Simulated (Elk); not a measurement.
## Run report: TlCl, single-point calculation

TlCl (Pm-3m, 2 atoms in the cell), computed with DFT, PBEsol, all-electron APW+lo, Dirac cores, scalar-relativistic bands; ground state, no spin polarisation (Elk 11.2.3 (patched build)).

The structure derives from an entry of the Crystallography Open Database.

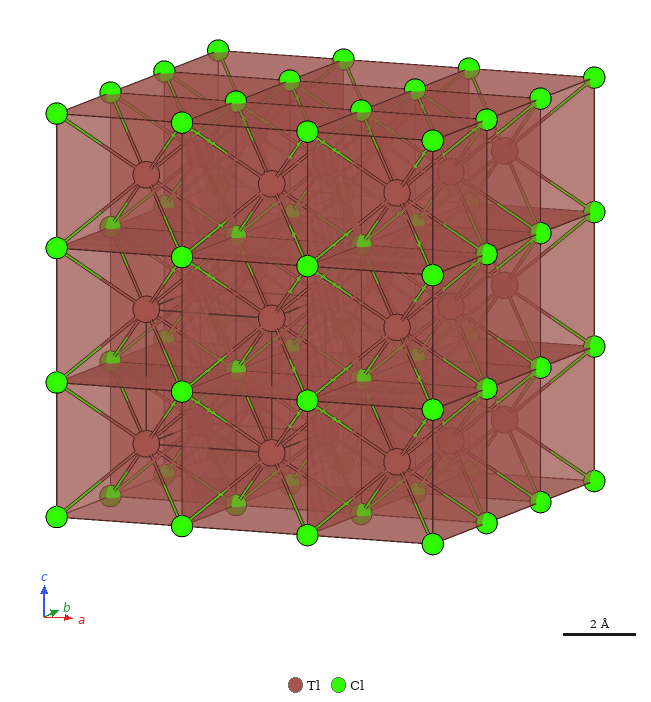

*The structure (polyhedral view of the cell of the calculation, repeated 2 × 2 × 2, seen slightly off an axis; polyhedra are completed across the faces of the cell).*

Key numbers

- outcome: converged
- space group (tolerance 0.01 Å): Pm-3m (221)
- total energy: −20743.957880 hartree
- Fermi energy: 0.091990 hartree
- gap on the k-point mesh: 1.94 eV
- hardware: 1 thread of Arm Neoverse V1, 112 GiB of memory available, shared host
- wall time: 10 s
- peak memory: 0.07 GiB

Spin–orbit coupling is left out, which matters for Tl.

Input (elk.in)
```
tasks
  0

xctype
  22

rgkmax
  7.5

gmaxvr
  14.0

lmaxapw
  9

lmaxo
  7

lmaxi
  2

nrmtscf
  1.5

lradstp
  4

nempty
  5

epspot
  1e-06

epsengy
  0.0001

maxscl
  150

swidth
  0.001

sppath
  './'

avec
  7.24520996182 0.00000000000 0.00000000000
  0.00000000000 7.24520996182 0.00000000000
  0.00000000000 0.00000000000 7.24520996182

atoms
  2
  'Tl.in'
  1
  0.000000000000 0.000000000000 0.000000000000   0.000 0.000 0.000
  'Cl.in'
  1
  0.500000000000 0.500000000000 0.500000000000   0.000 0.000 0.000

ngridk
  6 6 6
```

Launched with:
```bash
OMP_NUM_THREADS=1 elk
```

Standard output
```
┌─────────────────────────────────┐
│ Elk code version 11.2.3 started │
└─────────────────────────────────┘

Info(readinput): the functional depends on the density's gradient
 twice the muffin-tin radial points are taken where nrmtscf is not given

┌──────────────────┐
│ Current task : 0 │
└──────────────────┘

┌──────────────────┐
│ Elk code stopped │
└──────────────────┘
```

INFO.OUT (set-up, first and last loops)
```
┌─────────────────────────┐
│ Elk code version 11.2.3 │
└─────────────────────────┘

All units are atomic (Hartree, Bohr, etc.)

┌─────────────────────────────────────────────────┐
│ Ground-state run starting from atomic densities │
└─────────────────────────────────────────────────┘

Lattice vectors :
   7.245209962       0.000000000       0.000000000
   0.000000000       7.245209962       0.000000000
   0.000000000       0.000000000       7.245209962

Reciprocal lattice vectors :
  0.8672192166       0.000000000       0.000000000
   0.000000000      0.8672192166       0.000000000
   0.000000000       0.000000000      0.8672192166

Unit cell volume      :    380.3232948
Brillouin zone volume :   0.6522088361

Muffin-tin inner radius fraction :   0.1000000000E-01

Nuclei treated as point charges

Species : 1 (Tl)
 parameters loaded from : Tl.in
 name : thallium
 nuclear charge    :   -81.00000000
 electronic charge :    81.00000000
 atomic mass :    372567.9643
 muffin-tin radius :    2.800000000
 number of radial points in muffin-tin :   1049
 inner part over the whole radius :   0.9388339057E-02
 number on inner part of muffin-tin    :    757
 approximate nuclear radius :   0.1043008296E-03
 number of mesh points to nuclear radius :    411
 atomic positions (lattice), magnetic fields (Cartesian) :
  1 :   0.00000000  0.00000000  0.00000000    0.00000000  0.00000000  0.00000000

Species : 2 (Cl)
 parameters loaded from : Cl.in
 name : chlorine
 nuclear charge    :   -17.00000000
 electronic charge :    17.00000000
 atomic mass :    64626.86550
 muffin-tin radius :    2.200000000
 number of radial points in muffin-tin :    597
 inner part over the whole radius :   0.9600357038E-02
 number on inner part of muffin-tin    :    421
 approximate nuclear radius :   0.6305718926E-04
 number of mesh points to nuclear radius :    201
 atomic positions (lattice), magnetic fields (Cartesian) :
  1 :   0.50000000  0.50000000  0.50000000    0.00000000  0.00000000  0.00000000

Total number of atoms per unit cell :    2
Total muffin-tin volume :    136.5545607
 ratio of muffin-tin to unit cell volume :   0.3590486372

Spin treatment :
 spin-unpolarised

Number of Bravais lattice symmetries :   48
Number of crystal symmetries         :   48
Crystal has inversion symmetry
Real symmetric eigensolver will be used

k-point grid :      6     6     6
k-point offset :    0.000000000       0.000000000       0.000000000
k-point set is reduced with full crystal symmetry group
Total number of k-points :       20

Muffin-tin radius times maximum |G+k| :    7.500000000
 using average radius
Maximum |G+k| for APW functions       :    3.000000000
Maximum (1/2)|G+k|²                   :    4.500000000
Maximum |G| for potential and density :    14.00000000
Constant for pseudocharge density :   10
 order of it for each species :   17  17
 order of it for pair densities of each species (exact exchange by exxq0 0: 18) :   14   8
Radial integration step length :    4

G-vector grid sizes :     35    35    35
Number of G-vectors :    17557

Maximum angular momentum used for
 APW functions            :    9
 outer part of muffin-tin :    7
 inner part of muffin-tin :    2

Total nuclear charge    :   -98.00000000
Total core charge       :    72.00000000
Total valence charge    :    26.00000000
Total excess charge     :    0.000000000
Total electronic charge :    98.00000000

Effective Wigner radius, rₛ :   0.9748685963

Number of empty states         :     10
Total number of valence states :     24
Total number of core states    :     72

Third-order local-orbitals added for an l without core states : T
Total number of local-orbitals :     32

Exchange-correlation functional :     22     0     0
 PBEsol, Phys. Rev. Lett. 100, 136406 (2008)
 gradient requirement :    1
 generalised gradient approximation (GGA)

Smearing type :    3
 Fermi-Dirac
Smearing width :   0.1000000000E-02
Effective electronic temperature (K) :    315.7750248

Mixing type :    3
 Broyden mixing, J. Phys. A: Math. Gen. 17, L317 (1984)

Kohn-Sham potential initialised from atomic data

┌──────────────────────────────┐
│ Self-consistent loop started │
└──────────────────────────────┘

┌─────────────────┐
│ Loop number : 1 │
└─────────────────┘

Energies :
 Fermi                       :    -0.35556392794068E-01
 sum of occupied eigenvalues :     -12796.608749622
 electron kinetic            :      23966.743545985
 core electron kinetic       :      23718.375120649
 Coulomb                     :     -44307.225409692
 Coulomb potential           :     -36231.210988891
 nuclear-nuclear             :     -1493.6778581492
 electron-nuclear            :     -49417.753568892
 Hartree                     :      6604.2060173493
 Madelung                    :     -26191.619915247
 xc potential                :     -532.14130671549
 exchange                    :     -397.50141110535
 correlation                 :     -6.3386800427572
 electron entropic           :    -0.20439687614709E-11
 total energy                :     -20744.321954855

Charges :
 core                        :    72.00000000
 valence                     :    26.00000000
 interstitial                :    2.924983254
 muffin-tins (core leakage)
  species : 1 (Tl)
   atom 1                    :    79.24514232     (  0.3665435260E-04)
  species : 2 (Cl)
   atom 1                    :    15.82987443     (  0.1375329759E-04)
 total in muffin-tins        :    95.07501675
 total calculated charge     :    97.99978368
 total charge                :    98.00000000
 error                       :   0.2163205117E-03

[... loops left out ...]

┌──────────────────┐
│ Loop number : 16 │
└──────────────────┘

Energies :
 Fermi                       :     0.91990018917939E-01
 sum of occupied eigenvalues :     -12789.483354617
 electron kinetic            :      23969.342469974
 core electron kinetic       :      23719.348609522
 Coulomb                     :     -44309.420743254
 Coulomb potential           :     -36227.070781917
 nuclear-nuclear             :     -1493.6778581492
 electron-nuclear            :     -49425.987820741
 Hartree                     :      6610.2449356353
 Madelung                    :     -26195.885352296
 xc potential                :     -531.75504267375
 exchange                    :     -397.53844174162
 correlation                 :     -6.3411649288988
 electron entropic           :    -0.20439646113133E-11
 total energy                :     -20743.957879951

Charges :
 core                        :    72.00000000
 valence                     :    26.00000000
 interstitial                :    3.017993707
 muffin-tins (core leakage)
  species : 1 (Tl)
   atom 1                    :    79.38558171     (  0.3517022403E-04)
  species : 2 (Cl)
   atom 1                    :    15.59642458     (  0.1386322776E-04)
 total in muffin-tins        :    94.98200629
 total calculated charge     :    97.99975815
 total charge                :    98.00000000
 error                       :   0.2418451020E-03

┌──────────────────────────────┐
│ Self-consistent loop stopped │
└──────────────────────────────┘

Wrote STATE.OUT
```

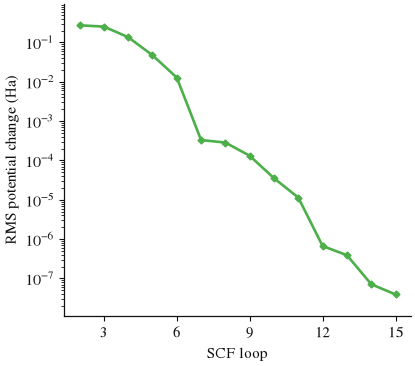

*Convergence of the self-consistent field: RMS potential change against the SCF loop.*

The residual falls at every step.
